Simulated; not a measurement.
Geometry relaxation of TaN

TaN (P-6m2, 2 atoms in the cell), computed with DFT PBE, scalar-relativistic, plane waves, PAW, no spin polarisation.

The structure derives from an entry of the Crystallography Open Database.

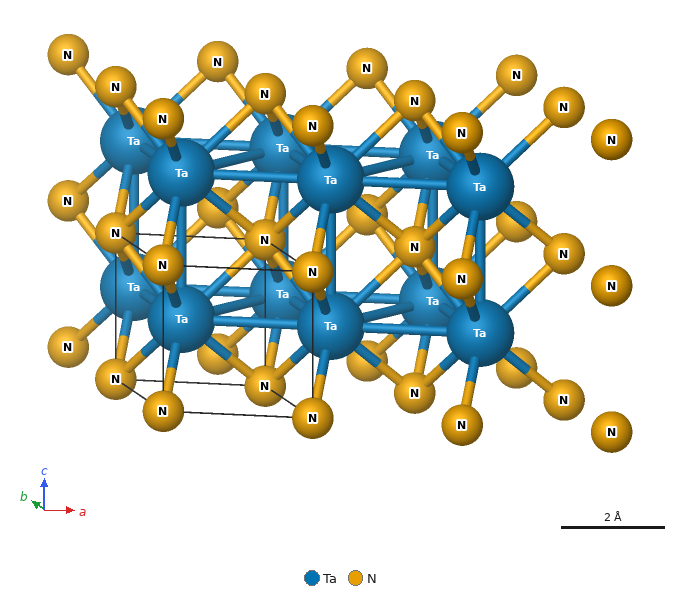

**Figure 1.** The starting structure (ball-and-stick view of the cell of the calculation, repeated 3 × 2 × 2, seen slightly off an axis). Near neighbours in the crystal (not all of them lie inside the picture): Ta has 6 N at 2.26 Å and 8 Ta at 2.93 to 2.98 Å; N has 6 Ta at 2.26 Å.

## Summary

| quantity | value |
| --- | --- |
| outcome | converged |
| space group (tolerance 0.01 Å) | P-6m2 (187) |
| electrons treated | 18 |
| free energy | −10318.5099 eV |
| Fermi energy | 19.303 eV |
| gap on the k-point mesh | none (metallic) |
| pressure | −9.33 GPa |
| final volume | 22.50 Å³ |
| largest force (length of the vector) at the end | under 0.001 eV/Å |
| final cell | a = 2.981 Å, b = 2.981 Å, c = 2.923 Å, α = 90.00°, β = 90.00°, γ = 120.00° |
| hardware | 1 thread of Arm Neoverse V1, 24 GiB of memory available, shared host |
| wall time | 42 s |
| peak memory | 0.4 GiB |

## Notes

Spin–orbit coupling is left out, which matters for Ta. The cell is under a tension of 9.3 GPa at this level, so it is not at its volume of zero pressure.

## The input
```yaml
crystal:
  lattice:
    - [2.9793963204, 0.0, 0.0]
    - [-1.4896981602, 2.5802329014, 0.0]
    - [0.0, 0.0, 2.9264642575]
  atoms:
    - { symbol: Ta, position: [0.3333333333, 0.6666666667, 0.5] }
    - { symbol: "N", position: [0.0, 0.0, 0.0] }
basis:
  ecutwfc: 420
kpoints:
  mp_grid: { grid: [18, 18, 14] }
hamiltonian:
  xc: pbe
scf:
  occupations: { method: gaussian, width: 0.1 }
output:
  forces: true
  stress: true
  eigenvalues: true
relax:
  adjacent_minimum: "off"
  f_tol: 0.01
  max_steps: 30
  cell: { stress_tol: 0.1, fix: [volume] }
```

Launch command:
```bash
dft run input.yaml --threads 1 --pin off --max-ram 2560MiB --backend cpu --events-out ev --progress --plain --runs-dir out
```

## Output
```
Engine: dft, aarch64-unknown-linux-gnu
Pseudopotentials: kind: paw
Pseudopotential: Ta, paw, valence charge 13, recommended cutoff 420 eV (normal), Ta.paw
Pseudopotential: N, paw, valence charge 5, recommended cutoff 420 eV (normal), N.paw
Functional definition: PBE
  parameter kappa = 0.804
  parameter beta = 0.06672455060314922
  exchange = pbe_x(kappa = kappa, mu = beta*pi^2/3)
  correlation = pbe_c(beta = beta)
Crystal: 2 atoms, lattice volume = 22.497 Å³
Basis set: ecut = 420 eV, 405 PW (Γ), exchange–correlation on 40×40×40 points (8 copies of the dense FFT grid, shifted against one another)
Bands: 13, of which v1, the nominal top of the filled ones, is band 9 counted from 1 (8 counted from 0)
Symmetry: 12 space group operations
Space group: P-6m2 (ITA 187), of the structure as read, at distance tolerance 2.8e-5 Å
k-points: 296 of 4536 (time reversal used)
Non-local potential: Ta, projectors of the file, l = 0: 3, l = 1: 2, l = 2: 2, l = 3: 1
Non-local potential: N, projectors of the file, l = 0: 2, l = 1: 2, l = 2: 1
PAW form: soft (Blöchl's): semilocal exchange-correlation on the pseudo side does not see the compensation charge
PAW one-centre angular grid: Ta, 590 points (default); XC on 64 Gauss nodes
PAW one-centre angular grid: N, 110 points (default); XC on 64 Gauss nodes
Initial density: superposition of atomic densities (neutral atoms: chi_scale 0, normalization atom), corrected by the library's trained network
Initial wavefunctions: pseudopotential atomic-orbital guess
Functional: x = pbe(κ = 0.804, μ = 0.2195149727645171), c = pbe(β = 0.06672455060314922)
SCF iter   1: F=—  HF=-10318.507992 eV  |F-HF|=—  |Δ(HF+E_count)|=         —  Δρ=7.35e-3  dr2=4.75e-3  ethr=1.77e-3  ⟨swp⟩=5.7  Hψ=19279  notcnv=0
preconditioner: auto → none  [metal: Δε(μ)=0.063 eV  Ē_g=10.645 eV  σ=0.100 eV  W_gap=0.34  n_scr=8 (ndim 8)  ℏωp=24.8 eV  f_vac=0.000  D(μ)=0.05/eV (n_scr^D=0)  sad-step TF]
SCF iter   2: F=—  HF=-10318.509292 eV  |F-HF|=—  |Δ(HF+E_count)|=   1.30e-3  Δρ=4.48e-3  dr2=2.22e-3  ethr=2.64e-5  ⟨swp⟩=1.9  Hψ=7100  notcnv=0
SCF iter   3: F=—  HF=-10318.509809 eV  |F-HF|=—  |Δ(HF+E_count)|=   5.18e-4  Δρ=6.57e-4  dr2=4.09e-5  ethr=1.24e-5  ⟨swp⟩=2.4  Hψ=5588  notcnv=0
SCF iter   4: F=—  HF=-10318.509804 eV  |F-HF|=—  |Δ(HF+E_count)|=   5.19e-6  Δρ=1.13e-4  dr2=1.53e-6  ethr=2.27e-7  ⟨swp⟩=2.0  Hψ=6425  notcnv=0
iter 5 did not close the SCF: its close was put off for the readings that it lacked (scf_convergence_deferred on its scf_iter line)
SCF iter   5: F=-10318.509804 eV  HF=-10318.509804 eV  |F-HF|=5.52e-9  |Δ(HF+E_count)|=  1.82e-12  Δρ=1.87e-5  dr2=6.55e-8  ethr=8.50e-9  ⟨swp⟩=2.1  Hψ=5085  notcnv=0
SCF iter   6: F=-10318.509804 eV  HF=-10318.509804 eV  |F-HF|=3.31e-10  |Δ(HF+E_count)|=   1.49e-8  Δρ=4.83e-6  dr2=2.93e-9  ethr=3.64e-10  ⟨swp⟩=2.8  Hψ=13509  notcnv=0
SCF 1 converged in 6 iterations: F = -10318.509804 eV  dr2 = 2.93e-9
  greatest PAW one-centre occupation: 0.999 electrons in one spin orbital (limit 2), on the Ta atom at site 0 (counted from 0), in its partial waves of l = 0
relax step   1: F+E_penalty+E_count = -10318.50980413 eV  Δ(F+E_penalty+E_count) = +0.000e0 eV  max|allowed force component| = 7.401e-17 eV/Å  Δτ_max = 0.0000 Å  P = -9.366 GPa  Ω = 22.497 Å³  fix = [volume]  reactions: volume -9.366 GPa  (6 SCF iters, dr2 threshold 1.00e-7 eV, accepted)
Initial density: handed on by an earlier stage of this run
Initial wavefunctions: those handed on with the density
iter 1 solved again at ethr=4.68e-7 eV; its pass at ethr=3.10e-3 eV (dr2=8.43e-5 eV) is discarded
SCF iter   1: F=—  HF=-10318.509442 eV  |F-HF|=—  |Δ(HF+E_count)|=         —  Δρ=8.31e-4  dr2=1.47e-4  ethr=4.68e-7  ⟨swp⟩=2.5  Hψ=24312  notcnv=0
eigensolver tolerance schedule calibrated: the retry pair's looser diagonalisation under-reported the residual by θ = 0.43 (0.11/decade); ethr = c·dr2/N_el runs at the constant in force after the calibration composes with the one it found (an armed cap, an earlier calibration), c = 8.0e-2
preconditioner: auto → none  [metal: Δε(μ)=0.067 eV  Ē_g=10.666 eV  σ=0.100 eV  W_gap=0.37  n_scr=8 (ndim 8)  ℏωp=24.8 eV  f_vac=0.000  D(μ)=0.05/eV (n_scr^D=0)]
SCF iter   2: F=—  HF=-10318.509400 eV  |F-HF|=—  |Δ(HF+E_count)|=   4.27e-5  Δρ=2.73e-4  dr2=9.91e-6  ethr=4.68e-7  ⟨swp⟩=3.0  Hψ=6500  notcnv=0
iter 3 did not close the SCF: its close was put off for the readings that it lacked (scf_convergence_deferred on its scf_iter line)
SCF iter   3: F=-10318.509398 eV  HF=-10318.509398 eV  |F-HF|=1.51e-7  |Δ(HF+E_count)|=   1.64e-6  Δρ=5.83e-5  dr2=1.91e-7  ethr=4.40e-8  ⟨swp⟩=2.5  Hψ=5597  notcnv=0
iter 4 did not close the SCF: its close was put off for the readings that it lacked (scf_convergence_deferred on its scf_iter line)
SCF iter   4: F=-10318.509398 eV  HF=-10318.509398 eV  |F-HF|=1.21e-9  |Δ(HF+E_count)|=   1.73e-7  Δρ=4.10e-6  dr2=1.23e-9  ethr=8.48e-10  ⟨swp⟩=2.4  Hψ=5806  notcnv=0
iter 5 did not close the SCF: its close was put off for the readings that it lacked (scf_convergence_deferred on its scf_iter line)
SCF iter   5: F=-10318.509398 eV  HF=-10318.509398 eV  |F-HF|=7.28e-12  |Δ(HF+E_count)|=   1.48e-9  Δρ=3.46e-7  dr2=8.18e-12  ethr=5.44e-12  ⟨swp⟩=2.3  Hψ=6114  notcnv=0
SCF iter   6: F=-10318.509398 eV  HF=-10318.509398 eV  |F-HF|=5.46e-12  |Δ(HF+E_count)|=  3.64e-12  Δρ=3.00e-8  dr2=1.19e-13  ethr=1.00e-12  ⟨swp⟩=1.0  Hψ=8880  notcnv=0
SCF 2 converged in 6 iterations: F = -10318.509398 eV  dr2 = 1.19e-13
relax step   2: F+E_penalty+E_count = -10318.50939830 eV  Δ(F+E_penalty+E_count) = +4.058e-4 eV  max|allowed force component| = 9.252e-17 eV/Å  Δτ_max = 0.0000 Å  P = -9.225 GPa  Ω = 22.497 Å³  energy of the carried Pulay correction = -9.936e-6 eV  fix = [volume]  (6 SCF iters, dr2 threshold 2.00e-7 eV, rejected (line search))
iter 1 solved again at ethr=2.39e-7 eV; its pass at ethr=3.10e-3 eV (dr2=4.30e-5 eV) is discarded
SCF iter   1: F=—  HF=-10318.509907 eV  |F-HF|=—  |Δ(HF+E_count)|=         —  Δρ=5.85e-4  dr2=7.30e-5  ethr=2.39e-7  ⟨swp⟩=2.5  Hψ=24166  notcnv=0
preconditioner: auto → none  [metal: Δε(μ)=0.064 eV  Ē_g=10.661 eV  σ=0.100 eV  W_gap=0.35  n_scr=8 (ndim 8)  ℏωp=24.8 eV  f_vac=0.000  D(μ)=0.05/eV (n_scr^D=0)]
SCF iter   2: F=—  HF=-10318.509887 eV  |F-HF|=—  |Δ(HF+E_count)|=   1.94e-5  Δρ=1.93e-4  dr2=4.99e-6  ethr=2.39e-7  ⟨swp⟩=3.0  Hψ=6490  notcnv=0
SCF iter   3: F=—  HF=-10318.509886 eV  |F-HF|=—  |Δ(HF+E_count)|=   1.31e-6  Δρ=4.10e-5  dr2=9.49e-8  ethr=2.77e-8  ⟨swp⟩=2.5  Hψ=5528  notcnv=0
SCF iter   4: F=—  HF=-10318.509887 eV  |F-HF|=—  |Δ(HF+E_count)|=   9.56e-7  Δρ=2.90e-6  dr2=5.87e-10  ethr=5.27e-10  ⟨swp⟩=2.4  Hψ=5651  notcnv=0
iter 5 did not close the SCF: its close was put off for the readings that it lacked (scf_convergence_deferred on its scf_iter line)
SCF iter   5: F=-10318.509887 eV  HF=-10318.509887 eV  |F-HF|=1.82e-12  |Δ(HF+E_count)|=  7.42e-10  Δρ=2.58e-7  dr2=5.09e-12  ethr=3.26e-12  ⟨swp⟩=2.3  Hψ=6115  notcnv=0
SCF iter   6: F=-10318.509887 eV  HF=-10318.509887 eV  |F-HF|=7.28e-12  |Δ(HF+E_count)|=  3.64e-12  Δρ=2.89e-8  dr2=1.18e-13  ethr=1.00e-12  ⟨swp⟩=2.9  Hψ=12462  notcnv=0
SCF 3 converged in 6 iterations: F = -10318.509887 eV  dr2 = 1.18e-13
relax step   3: F+E_penalty+E_count = -10318.50988712 eV  Δ(F+E_penalty+E_count) = -8.299e-5 eV  max|allowed force component| = 1.110e-16 eV/Å  Δτ_max = 0.0000 Å  P = -9.326 GPa  Ω = 22.497 Å³  energy of the carried Pulay correction = -2.946e-6 eV  fix = [volume]  reactions: volume -9.326 GPa  (6 SCF iters, accepted)
Initial wavefunctions: pseudopotential atomic-orbital guess (no wavefunctions were taken with the density)
iter 1 solved again at ethr=1.06e-7 eV; its pass at ethr=3.10e-3 eV (dr2=1.91e-5 eV) is discarded
SCF iter   1: F=—  HF=-10318.509891 eV  |F-HF|=—  |Δ(HF+E_count)|=         —  Δρ=7.49e-6  dr2=1.49e-9  ethr=1.06e-7  ⟨swp⟩=3.1  Hψ=30406  notcnv=0
eigensolver tolerance schedule: the retry pair's looser diagonalisation over-reported the residual by 12821.78 of it (diagonalisation noise at 0.78 of the residual, at the tolerance the schedule requests for it); recorded, not acted on — ethr = c·dr2/N_el stays at c = 1.0e-1
preconditioner: auto → none  [metal: Δε(μ)=0.065 eV  Ē_g=10.661 eV  σ=0.100 eV  W_gap=0.35  n_scr=8 (ndim 8)  ℏωp=24.8 eV  f_vac=0.000  D(μ)=0.05/eV (n_scr^D=0)]
SCF iter   2: F=—  HF=-10318.509898 eV  |F-HF|=—  |Δ(HF+E_count)|=   6.82e-6  Δρ=3.99e-6  dr2=4.81e-10  ethr=8.26e-12  ⟨swp⟩=3.1  Hψ=7988  notcnv=0
iter 3 did not close the SCF: its close was put off for the readings that it lacked (scf_convergence_deferred on its scf_iter line)
SCF iter   3: F=-10318.509898 eV  HF=-10318.509898 eV  |F-HF|=2.60e-10  |Δ(HF+E_count)|=   1.38e-9  Δρ=1.54e-6  dr2=5.24e-11  ethr=2.67e-12  ⟨swp⟩=2.5  Hψ=5534  notcnv=0
iter 4 did not close the SCF: its close was put off for the readings that it lacked (scf_convergence_deferred on its scf_iter line)
SCF iter   4: F=-10318.509898 eV  HF=-10318.509898 eV  |F-HF|=2.91e-11  |Δ(HF+E_count)|=  2.49e-10  Δρ=5.07e-7  dr2=5.83e-12  ethr=1.00e-12  ⟨swp⟩=1.3  Hψ=4160  notcnv=0
iter 5 did not close the SCF: its close was put off for the readings that it lacked (scf_convergence_deferred on its scf_iter line)
SCF iter   5: F=-10318.509898 eV  HF=-10318.509898 eV  |F-HF|=1.82e-12  |Δ(HF+E_count)|=  3.09e-11  Δρ=9.99e-8  dr2=6.03e-13  ethr=1.00e-12  ⟨swp⟩=1.0  Hψ=3848  notcnv=0
iter 6 did not close the SCF: its close was put off for the readings that it lacked (scf_convergence_deferred on its scf_iter line)
SCF iter   6: F=-10318.509898 eV  HF=-10318.509898 eV  |F-HF|=0.00e0  |Δ(HF+E_count)|=    0.00e0  Δρ=3.21e-8  dr2=1.94e-13  ethr=1.00e-12  ⟨swp⟩=1.0  Hψ=3848  notcnv=0
SCF iter   7: F=-10318.509898 eV  HF=-10318.509898 eV  |F-HF|=1.09e-11  |Δ(HF+E_count)|=  3.64e-12  Δρ=5.99e-9  dr2=7.11e-15  ethr=1.00e-12  ⟨swp⟩=1.9  Hψ=9221  notcnv=0
SCF 4 converged in 7 iterations: F = -10318.509898 eV  dr2 = 7.11e-15
relax step   4: F+E_penalty+E_count = -10318.50989782 eV  Δ(F+E_penalty+E_count) = -1.071e-5 eV  max|allowed force component| = 1.850e-16 eV/Å  Δτ_max = 0.0000 Å  P = -9.325 GPa  Ω = 22.497 Å³  fix = [volume]  reactions: volume -9.325 GPa  stress off target by 8.79e-3 GPa on what of the cell is left free  SCF on the basis re-selected at this cell (its energy is not comparable with the rows above)  (7 SCF iters)
```

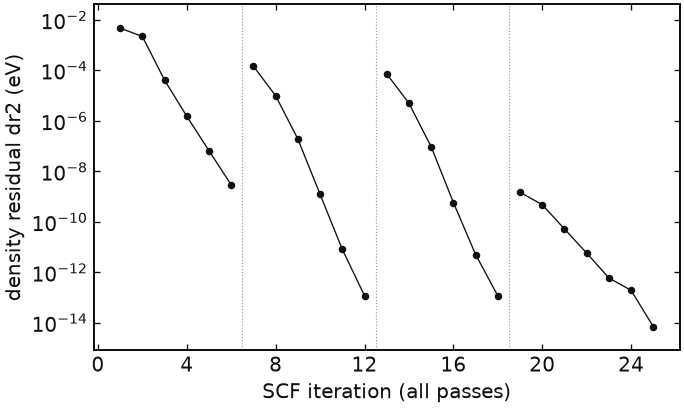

**Figure 2.** Convergence of the self-consistent field: density residual dr2 against the SCF iteration. The dotted lines part the SCF passes of the relaxation: geometry steps, rejected trials and re-solves on a re-selected basis. The passes take 6, 6, 6 and 7 iterations.

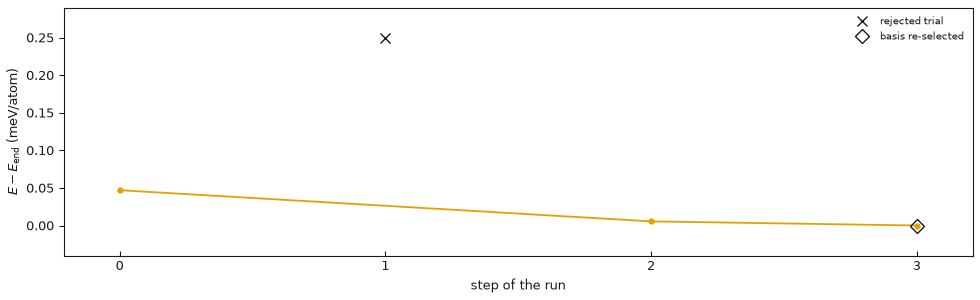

**Figure 3.** Progress of the relaxation, step by step (the first geometry is step 0 here and step 1 in the log). Over 2 geometry steps the energy falls by next to nothing (0.0 meV per atom). All forces vanish by symmetry, so only the cell relaxes. Pressure: −9.37 GPa at the start and −9.33 GPa at the end. The line search rejected the trial step at point 1 (counted from 0) and went back. No atom moves by more than 0.005 Å relative to the cell. The space group stays P-6m2 (No. 187). A last SCF at the same geometry on a re-selected plane-wave basis shifts the energy by next to nothing (0.0 meV per atom).

```
basis re-selected at this cell: Δ(F+E_penalty+E_count) = -1.071e-5 eV, ΔP = +0.001 GPa vs the last step (what re-selecting the basis moved, of the pressure what is left beyond the Pulay correction that the steps carried, after the strain that the cell walked since its last selection, with what the two solves' SCF thresholds leave and, on support functions, any second-order correction that the steps lacked; it is no measure of the basis error at this ecutwfc). This SCF's stress stands 8.79e-3 GPa from its target on what of the cell is left free (relax.cell.stress_tol is 1.00e-1 GPa) and its largest allowed force component is 1.85e-16 eV/Å (relax.f_tol is 1.00e-2 eV/Å): within both
SCF converged after 7 iterations
Free energy (F): -10318.509898 eV
Harris-Foulkes:  -10318.509898 eV  (|F-HF|=1.09e-11)
Internal energy: -10318.509634 eV  (E = F + TS)
E sigma→0 (E₀):  -10318.509766 eV
Entropy (-TS):   -0.000264 eV (-0.132 meV/atom)
Fermi energy:    19.302901 eV
--- Per-component energies (eV) ---
  E_band       = -68.094582
  E_kinetic    = 496.548786
  E_local      = -631.825373  (includes V_loc(G=0)·N_el)
  E_nonlocal   = 59.159736
  E_hartree    = 210.735609
  E_xc         = -279.165492
  E_vxc        = -281.327851  (∫ρ·V_xc dr)
  E_paw        = -8523.768155  (= ΣΔE_a)
  E_vpaw       = -132.121309  (= ΣTr[D̂ρ^β])
  E_aug_tail   = 0.000213  (compensation charges beyond the density's cutoff)
  E_ewald      = -1650.194957
  E_smearing   = -0.000264  (= −TS)
  E_closure    = -0.000000  (closes the sum)
  Σ components = -10318.509898   (vs F -10318.509898, Δ=0.00e0)
--- Forces (eV/Å), atoms counted from 1 ---
  atom   1  Ta     0.00000000     0.00000000     0.00000000
  atom   2  N      0.00000000     0.00000000     0.00000000
  max |Σ_I F_I| component: 8.14e-16 eV/Å
--- Stress (GPa, compression-positive) ---
       -9.320623       0.000000       0.000000
        0.000000      -9.320623       0.000000
        0.000000       0.000000      -9.333810
  P = ⅓ Tr σ = -9.3250 GPa (-93.250 kbar)
--- Band table (eV; the first three rows and the last of 296) ---
  k-point 0: bands = ["-49.2645", "-15.6112", "-15.3734", "-15.3734", "1.8602", "14.9117", "14.9117", "15.2918", "16.4251", "21.1764", "22.6891", "22.6891", "23.0774"]
  k-point 1: bands = ["-49.2624", "-15.6533", "-15.3700", "-15.3700", "1.9566", "14.8456", "14.9519", "14.9519", "16.7936", "21.3746", "22.0096", "22.0096", "23.5831"]
  k-point 2: bands = ["-49.2566", "-15.7696", "-15.3605", "-15.3605", "2.2331", "13.9742", "15.0655", "15.0655", "17.5166", "21.1522", "21.1522", "21.8921", "23.9171"]
  k-point 295: bands = ["-49.1545", "-16.1606", "-15.9006", "-15.8454", "3.8136", "11.4503", "12.9093", "15.4358", "18.9077", "23.3977", "24.0437", "25.6291", "26.4608"]
--- Relaxed structure (3 steps of the walk, 2 accepted, 1 SCFs on fresh bases) ---
  F+E_penalty+E_count = -10318.50989782 eV   max|allowed force component| = 1.850e-16 eV/Å   (the final SCF, on the basis selected at the relaxed cell)
  cell:  # Å, volume = 22.4973 Å³
    - [2.9811384249385617, 0.0, 0.0]
    - [-1.4905692124692809, 2.5817416081947235, 0.0]
    - [0.0, 0.0, 2.9230449482840966]
  atoms:
    - { symbol: Ta, position: [0.33333333333333326, 0.6666666666666665, 0.49999999999999994] }
    - { symbol: N, position: [0.0, -2.7755575615628914e-17, 0.0] }
```

## Trajectory as extended XYZ (Å, eV, eV/Å), 4 frames, from step=1 to step=4
```
2
Lattice="2.9794 0.0000 0.0000 -1.4897 2.5802 0.0000 0.0000 0.0000 2.9265" Properties=species:S:1:pos:R:3:forces:R:3 step=1 energy=-10318.50980 pressure_GPa=-9.37
Ta    0.0000    1.7202    1.4632    0.0000   0.0000   0.0000
N     0.0000    0.0000    0.0000    0.0000   0.0000   0.0000
2
Lattice="2.9853 0.0000 0.0000 -1.4926 2.5853 0.0000 0.0000 0.0000 2.9149" Properties=species:S:1:pos:R:3:forces:R:3 step=2 energy=-10318.50940 pressure_GPa=-9.23 accepted=F
Ta    0.0000    1.7236    1.4575    0.0000   0.0000   0.0000
N     0.0000    0.0000    0.0000    0.0000   0.0000   0.0000
2
Lattice="2.9811 0.0000 0.0000 -1.4906 2.5817 0.0000 0.0000 0.0000 2.9230" Properties=species:S:1:pos:R:3:forces:R:3 step=3 energy=-10318.50989 pressure_GPa=-9.33
Ta    0.0000    1.7212    1.4615    0.0000   0.0000   0.0000
N     0.0000    0.0000    0.0000    0.0000   0.0000   0.0000
2
Lattice="2.9811 0.0000 0.0000 -1.4906 2.5817 0.0000 0.0000 0.0000 2.9230" Properties=species:S:1:pos:R:3:forces:R:3 step=4 energy=-10318.50990 pressure_GPa=-9.33
Ta    0.0000    1.7212    1.4615    0.0000   0.0000   0.0000
N     0.0000    0.0000    0.0000    0.0000   0.0000   0.0000
```
